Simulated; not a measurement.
## LiVSe₂: single-point calculation (part 2 of 2)

LiVSe₂ (P-3m1, 4 atoms in the cell); DFT, PBE+U, PAW with the program's default frozen-core files, scalar-relativistic, Ueff = 4 eV on V d, spin-polarised; cutoff 420 eV, 9×9×5 k-mesh, Fermi–Dirac smearing of 0.05 eV, collinear spins. The structure derives from a Materials Project entry. It belongs to a series of runs on one base structure; here: U = 4 eV on V d, PAW files.

Geometry of the input (Å; fractional positions):
```
3.5342  0.0000  0.0000
-1.7671  3.0607  0.0000
0.0000  0.0000  6.4592
Li 0.0000  0.0000  0.5000
V  0.0000  0.0000  0.0000
Se 0.3333  0.6667  0.2333
Se 0.6667  0.3333  0.7667
```

The program's output, continued
```
SCF iter  50: F=—  HF=-14055.828737 eV  |F-HF|=—  |Δ(HF+E_count)|=   2.28e-5  Δρ=1.34e-4 (↑1.34e-4 ↓7.89e-6)  dr2=1.77e-5  dr2_m=2.82e-6  M=2.181 μB ∫|m|=3.158 μB  β_m=0.03  ethr=2.16e-10  ⟨swp⟩=3.0  Hψ=6935  notcnv=0
SCF iter  51: F=—  HF=-14055.828723 eV  |F-HF|=—  |Δ(HF+E_count)|=         —  Δρ=2.10e-4 (↑2.10e-4 ↓2.73e-5)  dr2=8.67e-6  dr2_m=7.69e-6  M=2.182 μB ∫|m|=3.164 μB  β_m=0.03  ethr=2.16e-10  ⟨swp⟩=3.5  Hψ=7844  notcnv=0
Mixer restart at iter 51: flushing history
SCF iter  52: F=—  HF=-14055.828724 eV  |F-HF|=—  |Δ(HF+E_count)|=   1.06e-6  Δρ=2.12e-4 (↑2.12e-4 ↓2.74e-5)  dr2=8.90e-6  dr2_m=7.86e-6  M=2.182 μB ∫|m|=3.164 μB  β_m=0.29  ethr=2.16e-10  ⟨swp⟩=1.1  Hψ=3040  notcnv=0
SCF iter  53: F=—  HF=-14055.828696 eV  |F-HF|=—  |Δ(HF+E_count)|=   2.80e-5  Δρ=1.45e-4 (↑1.45e-4 ↓2.66e-5)  dr2=3.68e-6  dr2_m=3.90e-6  M=2.182 μB ∫|m|=3.167 μB  β_m=0.76  ethr=2.16e-10  ⟨swp⟩=3.0  Hψ=6906  notcnv=0
SCF iter  54: F=—  HF=-14055.828680 eV  |F-HF|=—  |Δ(HF+E_count)|=   1.64e-5  Δρ=1.19e-4 (↑1.19e-4 ↓2.15e-5)  dr2=2.60e-6  dr2_m=2.65e-6  M=2.183 μB ∫|m|=3.170 μB  β_m=0.31  ethr=2.16e-10  ⟨swp⟩=3.0  Hψ=7194  notcnv=0
SCF iter  55: F=—  HF=-14055.828671 eV  |F-HF|=—  |Δ(HF+E_count)|=   9.05e-6  Δρ=1.09e-4 (↑1.09e-4 ↓3.54e-5)  dr2=2.32e-6  dr2_m=2.55e-6  M=2.183 μB ∫|m|=3.172 μB  β_m=0.16  ethr=2.16e-10  ⟨swp⟩=3.0  Hψ=6973  notcnv=0
SCF iter  56: F=—  HF=-14055.828682 eV  |F-HF|=—  |Δ(HF+E_count)|=   1.19e-5  Δρ=1.33e-4 (↑1.33e-4 ↓1.69e-5)  dr2=3.63e-6  dr2_m=3.10e-6  M=2.183 μB ∫|m|=3.169 μB  ethr=2.16e-10  ⟨swp⟩=2.1  Hψ=11683  notcnv=0
Mixer restart at iter 56: flushing history
iteration 56: the SCF's residuals had fallen too slowly under its mixing. It goes on by minimising its free energy, and can end on another state than longer mixing would; under `scf.algorithm: density_mixing` no SCF does so, but by `scf.convergence.dm_fallback`
SCF iter  57: F=—  HF=-14055.920597 eV  |F-HF|=—  |Δ(HF+E_count)|=   9.19e-2  Δρ=1.15e-2 (↑1.15e-2 ↓4.63e-3)  dr2=2.52e-1  dr2_m=9.24e-3  M=2.101 μB ∫|m|=2.931 μB  ethr=2.16e-10  ⟨swp⟩=3.9  Hψ=26648  notcnv=0
SCF iter  58: F=—  HF=-14056.034510 eV  |F-HF|=—  |Δ(HF+E_count)|=   1.14e-1  Δρ=1.80e-3 (↑1.80e-3 ↓1.01e-3)  dr2=1.11e-2  dr2_m=2.28e-4  M=2.000 μB ∫|m|=2.406 μB  ethr=2.16e-10  ⟨swp⟩=4.0  Hψ=17505  notcnv=0
SCF iter  59: F=—  HF=-14056.033385 eV  |F-HF|=—  |Δ(HF+E_count)|=   1.13e-3  Δρ=4.33e-4 (↑4.33e-4 ↓1.98e-4)  dr2=4.06e-4  dr2_m=1.39e-5  M=2.000 μB ∫|m|=2.405 μB  ethr=2.16e-10  ⟨swp⟩=4.3  Hψ=15604  notcnv=0
SCF iter  60: F=—  HF=-14056.033291 eV  |F-HF|=—  |Δ(HF+E_count)|=   9.39e-5  Δρ=4.40e-5 (↑4.07e-5 ↓4.40e-5)  dr2=2.88e-6  dr2_m=4.39e-7  M=2.000 μB ∫|m|=2.403 μB  ethr=2.16e-10  ⟨swp⟩=3.2  Hψ=13470  notcnv=0
SCF iter  61: F=-14056.033292 eV  HF=-14056.033292 eV  |F-HF|=3.33e-8  |Δ(HF+E_count)|=   7.82e-7  Δρ=5.04e-6 (↑5.04e-6 ↓3.21e-6)  dr2=3.24e-8  dr2_m=3.76e-9  M=2.000 μB ∫|m|=2.402 μB  ethr=2.08e-10  ⟨swp⟩=2.5  Hψ=11768  notcnv=0
SCF iter  62: F=-14056.033292 eV  HF=-14056.033292 eV  |F-HF|=3.33e-8  |Δ(HF+E_count)|=  3.64e-12  Δρ=5.04e-6 (↑5.04e-6 ↓3.21e-6)  dr2=3.24e-8  dr2_m=3.76e-9  M=2.000 μB ∫|m|=2.402 μB  ethr=6.76e-11  ⟨swp⟩=2.0  Hψ=11342  notcnv=0
SCF 1 converged in 62 iterations: F = -14056.033292 eV  dr2 = 3.24e-8
  greatest PAW one-centre occupation: 1.000 electrons in one spin orbital (limit 2), on the Se atom at site 3 (counted from 0), in its partial waves of l = 2
Symmetry: 4 space group operations
k-points: 115 of 405
Initial density: read from a saved state, or passed on in memory by an earlier SCF of this step, an earlier step, the calling program or the single point that the run made first
Starting moments: Σ|m| = 2 μB on 1 of 4 sites; this step starts from the density that it was given
Initial wavefunctions: those read from a saved state, or passed on in memory by an earlier step or the calling program
iter 1 solved again at ethr=6.76e-11 eV; its pass at ethr=2.08e-6 eV (dr2=3.24e-8 eV) is discarded
SCF iter   1: F=—  HF=-14056.033292 eV  |F-HF|=—  |Δ(HF+E_count)|=         —  Δρ=5.04e-6 (↑5.04e-6 ↓3.21e-6)  dr2=3.24e-8  dr2_m=3.76e-9  M=2.000 μB ∫|m|=2.402 μB  ethr=6.76e-11  ⟨swp⟩=1.0  Hψ=32583  notcnv=0
preconditioner: auto → Resta (q_TF=auto, 2.563 Å⁻¹)  ε∞=5.6  [insulator: Δε(μ)=0.430 eV  Ē_g=8.820 eV  σ=0.050 eV  W_gap=0.95  n_scr=22 (ndim 8)  ℏωp=18.8 eV  f_vac=0.004  D(μ)=0.01/eV (n_scr^D=0)  ε∞_Penn≈5.6]
spin=Collinear: Resta preconditioning applied to the charge; magnetization (m = ρ↑ − ρ↓) channel mixes plain (no charge-response kernel on spin).
SCF iter   2: F=—  HF=-14056.033291 eV  |F-HF|=—  |Δ(HF+E_count)|=   8.78e-7  Δρ=2.75e-5 (↑2.75e-5 ↓1.13e-5)  dr2=6.72e-7  dr2_m=8.14e-8  M=2.000 μB ∫|m|=2.402 μB  ethr=2.08e-6  ⟨swp⟩=1.0  Hψ=23529  notcnv=0
SCF iter   3: F=—  HF=-14056.033292 eV  |F-HF|=—  |Δ(HF+E_count)|=   7.45e-7  Δρ=5.10e-6 (↑5.10e-6 ↓3.50e-6)  dr2=9.09e-8  dr2_m=2.54e-9  M=2.000 μB ∫|m|=2.402 μB  ethr=2.08e-10  ⟨swp⟩=1.5  Hψ=19898  notcnv=0
SCF iter   4: F=-14056.033292 eV  HF=-14056.033292 eV  |F-HF|=2.28e-9  |Δ(HF+E_count)|=   1.31e-7  Δρ=1.05e-6 (↑1.05e-6 ↓6.05e-7)  dr2=2.58e-9  dr2_m=7.17e-11  M=2.000 μB ∫|m|=2.402 μB  ethr=2.08e-10  ⟨swp⟩=1.0  Hψ=14746  notcnv=0
an SCF along what the orbitals of the run's state read of its open shells (or to have them read: on a GPU, or by another smearing), with 8 of the crystal's symmetry operations given up (115 k-points in place of 50), reached no lower state that the run goes on to. This is no proof of a minimum
SCF converged after 62 iterations
Magnetization: 2.0000 μB (25.0000 up, 23.0000 down)
Absolute magnetization: 2.3907 μB (∫|ρ↑−ρ↓|, with the PAW one-centre terms)
Spin contamination: 0.0576 ħ² per cell (⟨S²⟩ above its minimum at these occupations)
Per-site moments (μB) at R_I (Å): [(-0.003704473442655499, 1.1016007653169628), (1.8924066176060463, 1.0463030842528263), (-0.06827613006309143, 1.0463030842528263), (-0.06827613006309144, 1.0463030842528263)]
Free energy (F): -14056.033292 eV
Harris-Foulkes:  -14056.033292 eV  (|F-HF|=3.33e-8)
Internal energy: -14056.033203 eV  (E = F + TS)
E sigma→0 (E₀):  -14056.033247 eV
Entropy (-TS):   -0.000090 eV (-0.022 meV/atom)
Fermi energy:    10.431195 eV
--- Per-component energies (eV) ---
  E_band       = -1006.822674
  E_kinetic    = 599.170087
  E_local      = -6375.015647  (includes V_loc(G=0)·N_el)
  E_nonlocal   = -1269.615852
  E_hartree    = 3095.497547
  E_xc         = -352.111077
  E_vxc        = -378.849607  (∫ρ·V_xc dr)
  E_hubbard    = 2.347905  (on-site DFT+U / exact-exchange correction)
  E_vhub       = -2.491633  (the Hubbard potential's part of the band-sum identity)
  E_paw        = -4956.193815  (= ΣΔE_a)
  E_vpaw       = 228.994393  (= ΣTr[D̂ρ^β])
  E_aug_tail   = -0.001038  (compensation charges beyond the density's cutoff)
  E_ewald      = -4800.111312
  E_smearing   = -0.000090  (= −TS)
  E_closure    = 0.000000  (closes the sum)
  Σ components = -14056.033292   (vs F -14056.033292, Δ=0.00e0)
--- Forces (eV/Å), atoms counted from 1 ---
  atom   1  Li    -0.00000000     0.00000000     0.00000000
  atom   2  V     -0.00000000    -0.00000000     0.00000000
  atom   3  Se    -0.00000000    -0.00000000     0.50655461
  atom   4  Se     0.00000000     0.00000000    -0.50655461
  max |Σ_I F_I| component: 5.78e-19 eV/Å
--- Stress (GPa, compression-positive) ---
       11.421823      -0.000000      -0.000000
       -0.000000      11.421823      -0.000000
       -0.000000      -0.000000       4.253453
  P = ⅓ Tr σ = 9.0324 GPa (90.324 kbar)
--- Band table (eV; the first three rows and the last of 100) ---
  k-point 0 ↑: bands = ["-55.5445", "-37.0868", "-37.0868", "-37.0867", "-37.0867", "-37.0845", "-37.0843", "-37.0729", "-37.0729", "-37.0729", "-37.0729", "-36.0397", "-29.5911", "-29.2699", "-29.2699", "-4.1056", "-2.9345", "4.3173", "6.6188", "6.6188", "7.7283", "7.7283", "8.9865", "10.1577", "10.1577", "10.5880", "12.6912", "12.6912", "14.5230", "14.9228"]
  k-point 1 ↑: bands = ["-55.5446", "-37.0869", "-37.0869", "-37.0867", "-37.0867", "-37.0845", "-37.0844", "-37.0729", "-37.0729", "-37.0728", "-37.0728", "-36.0398", "-29.5911", "-29.2699", "-29.2699", "-4.0554", "-3.0186", "4.5999", "6.6215", "6.6215", "7.7275", "7.7275", "8.2793", "10.1352", "10.1352", "10.8262", "12.7342", "12.7342", "14.7955", "15.2980"]
  k-point 2 ↑: bands = ["-55.5446", "-37.0869", "-37.0869", "-37.0866", "-37.0866", "-37.0845", "-37.0844", "-37.0729", "-37.0729", "-37.0728", "-37.0728", "-36.0399", "-29.5911", "-29.2700", "-29.2700", "-3.9543", "-3.1728", "5.2667", "6.6258", "6.6258", "7.1699", "7.7264", "7.7264", "10.0996", "10.0996", "10.9957", "12.8047", "12.8047", "15.2847", "15.8276"]
  k-point 49 ↓: bands = ["-53.5727", "-37.1007", "-37.1005", "-37.1005", "-37.1000", "-37.0975", "-37.0975", "-37.0845", "-37.0840", "-37.0840", "-37.0840", "-36.0387", "-28.1679", "-27.0813", "-27.0813", "-2.3381", "-2.3381", "5.5163", "5.6345", "5.6345", "6.4712", "7.6293", "7.6293", "12.3987", "13.0019", "13.0019", "13.6915", "13.6915", "15.7132", "15.7132"]
Occupation matrices written to [file]
--- Löwdin populations: 4 sites ---
  site symbol       q [e]    m [muB]
     0     Li      2.3570    -0.0017
     1      V     12.0837     2.2243
     2     Se     16.6815    -0.1230
     3     Se     16.6815    -0.1230
  spilling = 0.004091 (of n_electrons = 48.000000)
--- Occupation matrices: 1 shell (run DFT+U table (all-electron-ortho-atomic); ε = 2.00e-2, under-converged) ---
  V1 d_3D: site group D3d (-3m)
  V1 d_3D up     Tr n = 2.8945  λ = 0.122 0.403 0.403 0.983 0.983  [z2 1.00 (T2g 1.00) A1g(1.00) | 2× xz 0.30 (Eg 1.00) Eg(1.00) | 2× x2-y2 0.30 (T2g 1.00) Eg(1.00)]
  V1 d_3D dn     Tr n = 0.6991  λ = 0.054 0.054 0.071 0.260 0.260  [3× z2 0.33 (T2g 1.00) Eg(0.67) | 2× xz 0.36 (Eg 1.00) Eg(1.00)]
  Tr n, λ and their labels are of the run-group-symmetrised matrices; stabiliser: 12 of 24 elements of G0×{1,Θ} (closed), max defect 2.4e-15 at τ = 1.2e-2
```

File occupations.tsv
```
# site	symbol	l	channel	k	occupation	cluster	real_ylm_label	real_ylm_weight	cubic_label	cubic_weight	pseudocubic_irrep	site_irrep	w_site_irrep	cell_site_irrep	w_cell_site_irrep
# projection_atom_Li: 1s2 2s1
# projection_atom_V: [Ne] 3s2 3p6 3d3 4s2
# projection_atom_Se: [Ar] 3d10 4s2 4p4
# site_irrep/w_site_irrep = the cluster's dominant irrep under the shell's site group (Mulliken, in the setting of the per-shell frame z, x; double-valued rows on a spinor block under rep=spin_orbital) and its weight, the cluster's purity; - without a site group
# cell_site_irrep/w_cell_site_irrep = the same under the site's group on the run's cell, the crystal's operations that keep its lattice, with its own per-shell comment where it differs; - as there, and where that group is no smaller or either group is refused
# per-shell comment: orbit = the lowest-index site symmetry-equivalent to the shell's (equal orbit: frames transported one onto the other, site_irrep comparable row by row); site group = Schoenflies (Hermann-Mauguin) with its order |G| and the Cartesian reference frame z, x its Mulliken setting refers to; rep = the representation it acts by
# run-wide comments: labels = the matrices that occupation, Tr n and the labels are of; stabiliser = how many of the operations of the cell's group, counted once without and once with time reversal, leave the matrices, ahead of any post-hoc average, as they are within tolerance, on spinors without spin-orbit coupling up to a turn of all spins (closed: these form a group); max_defect = the most by which one of these changes a shell's matrix (Frobenius norm, both spins together: an unpolarised matrix counts once for each spin)
# basis = run DFT+U table (all-electron-ortho-atomic)
# labels = run-group-symmetrised matrices
# epsilon = 2.000000e-2 provisional = false under_converged = true
# stabiliser = 12/24 closed max_defect = 2.383818e-15 tolerance = 1.184536e-2
# site 1 V l=2_3D: orbit=1, site group D3d (-3m), |G|=12, z=[0.000000, 0.000000, 1.000000], x=[1.000000, -0.000000, 0.000000], rep=spin
1	V	2_3D	up	0	0.121611	0	z2	1.0000	z2	1.0000	T2g	A1g	1.0000	-	-
1	V	2_3D	up	1	0.403019	1	xz	0.3026	xz	0.3026	Eg	Eg	1.0000	-	-
1	V	2_3D	up	2	0.403019	1	xz	0.3026	xz	0.3026	Eg	Eg	1.0000	-	-
1	V	2_3D	up	3	0.983445	2	x2-y2	0.3026	x2-y2	0.3026	T2g	Eg	1.0000	-	-
1	V	2_3D	up	4	0.983445	2	x2-y2	0.3026	x2-y2	0.3026	T2g	Eg	1.0000	-	-
# Tr n = 2.894539
1	V	2_3D	dn	0	0.054294	0	z2	0.3333	z2	0.3333	T2g	Eg	0.6667	-	-
1	V	2_3D	dn	1	0.054294	0	z2	0.3333	z2	0.3333	T2g	Eg	0.6667	-	-
1	V	2_3D	dn	2	0.071373	0	z2	0.3333	z2	0.3333	T2g	Eg	0.6667	-	-
1	V	2_3D	dn	3	0.259593	1	xz	0.3632	xz	0.3632	Eg	Eg	1.0000	-	-
1	V	2_3D	dn	4	0.259593	1	xz	0.3632	xz	0.3632	Eg	Eg	1.0000	-	-
# Tr n = 0.699147
```

File populations.tsv
```
# site	symbol	l	j	q_up	q_dn
# orbitals = lowdin
# n_electrons = 48.000000
# spilling = 0.004091
# projection_atom_Li: 1s2 2s1
# projection_atom_V: [Ne] 3s2 3p6 3d3 4s2
# projection_atom_Se: [Ar] 3d10 4s2 4p4
0	Li	0_1S	-	0.990211	0.990323
0	Li	0_2S	-	0.187410	0.189017
1	V	0_3S	-	0.995419	0.995573
1	V	0_4S	-	0.263445	0.235181
1	V	1_3P	-	2.998511	2.998434
1	V	2_3D	-	2.896656	0.700516
2	Se	0_4S	-	0.895836	0.896845
2	Se	1_4P	-	2.383471	2.505479
2	Se	2_3D	-	4.999936	4.999905
3	Se	0_4S	-	0.895836	0.896845
3	Se	1_4P	-	2.383471	2.505479
3	Se	2_3D	-	4.999936	4.999905
```

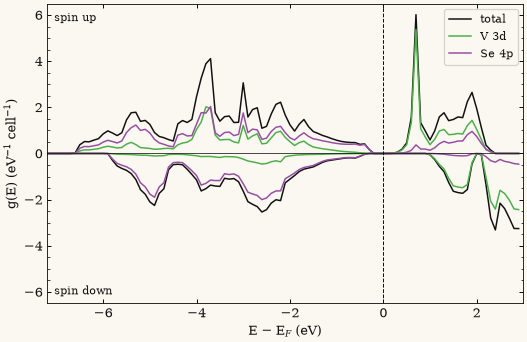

Figure 1. Density of states (projected on Löwdin-orthogonalised atomic shells), with energies from the Fermi level. There is a gap of 0.43 eV on the k-point mesh.

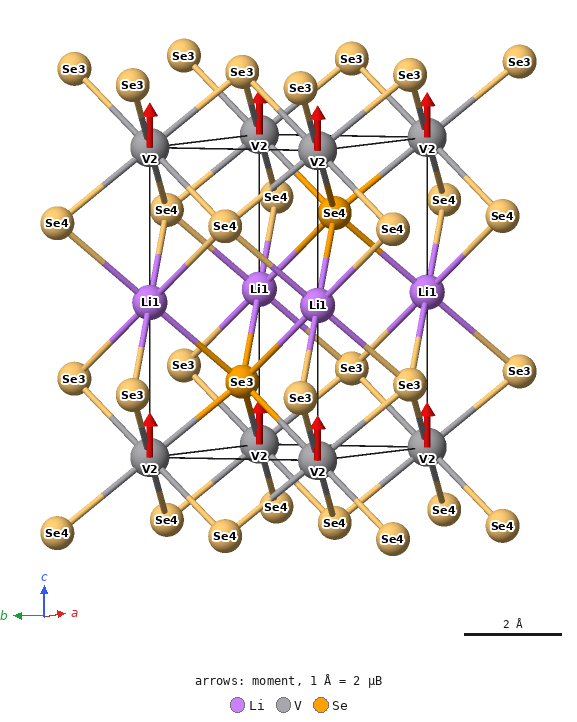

Figure 2. Magnetic moments of the sites as red arrows (ball-and-stick view of the cell of the calculation, seen at an oblique angle; neighbours outside the cell are drawn fainter; atoms are numbered from 1 in the order of the input); small moments hardly show. The run is collinear, so the axis drawn is arbitrary. Site moments: V2 (1.89 μB); Se3, Se4 (−0.07 μB). They are counted near the atoms and needn't add up to the moment of the cell.

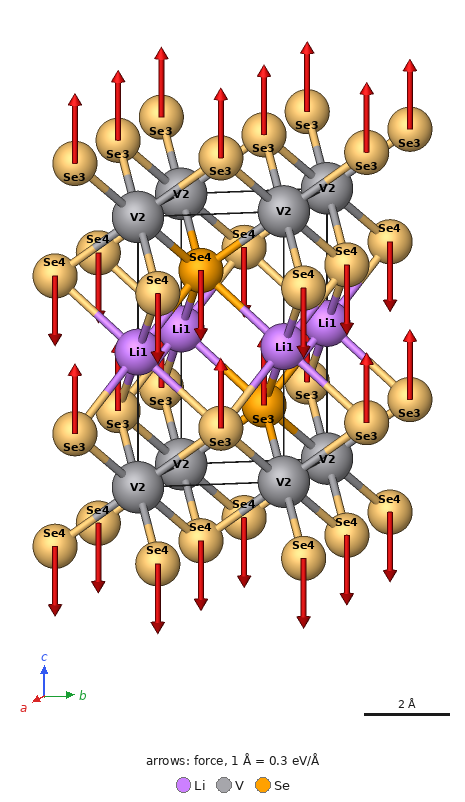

Figure 3. Forces on the atoms as red arrows (ball-and-stick view of the cell of the calculation, seen slightly off an axis; neighbours outside the cell are drawn fainter; atoms are numbered from 1 in the order of the input). The largest act on Se3, Se4 (0.51 eV/Å). The geometry is not a stationary point of this energy.

Results in brief

```csv
quantity,value
outcome,converged
space group (tolerance 0.01 Å),P-3m1 (164)
electrons treated,48
free energy,−14056.0333 eV
Fermi energy,10.431 eV
net moment of the cell,2.00 μB
integrated absolute moment,2.39 μB
pressure,9.03 GPa
electronic character,gap of 0.43 eV
largest force (length of the vector),0.507 eV/Å
wall time,2.3 min (CPU time 4.6 min)
peak memory,1.5 GiB
```

Notes

The program warns: no lower state was ruled out.

Hardware used: 2 threads of Arm Neoverse V1. The host was shared with other jobs. The program was a development build.
